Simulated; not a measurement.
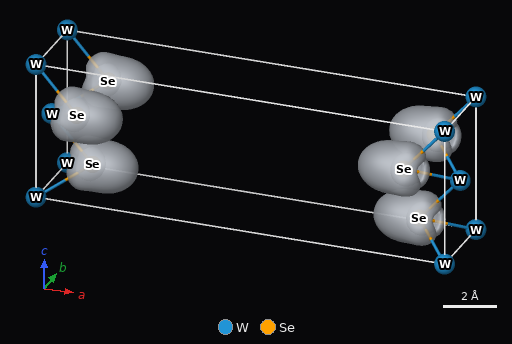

Figure 1: WSe2. Isosurface of the electron localisation function at 0.7 (grey), seen at an oblique angle. Core shells and regions of very low density are left out. Sticks mark near contacts.

Space group Amm2; a structure from a database of computed crystals, not necessarily the ambient phase; changed on purpose from its base cell (strain -0.0300 x Voigt [0, 1, 0, 0, 0, 0], atoms carried along).

Method: DFT PBEsol+D3(BJ), scalar-relativistic, plane waves, PAW.

Core electrons are frozen (PAW), and the valence fields are smoothed inside the atomic spheres.

Describe the localisation domains.

Answer. The ELF exceeds this value in four regions wrapped around Se (the valence shell of each), counted in one cell of 6 atoms. Any copies at cell faces, edges or corners count once.

Values along some short contacts:
W–Se (2.49 Å): the ELF is about 0.55 at the midpoint.

The PBEsol+D3(BJ) single point behind this (3 atoms in its input) took 41 s of wall time on one thread of Arm Neoverse V1, with a peak memory of 0.54 GiB. The host was shared with other jobs. The program was a development build.
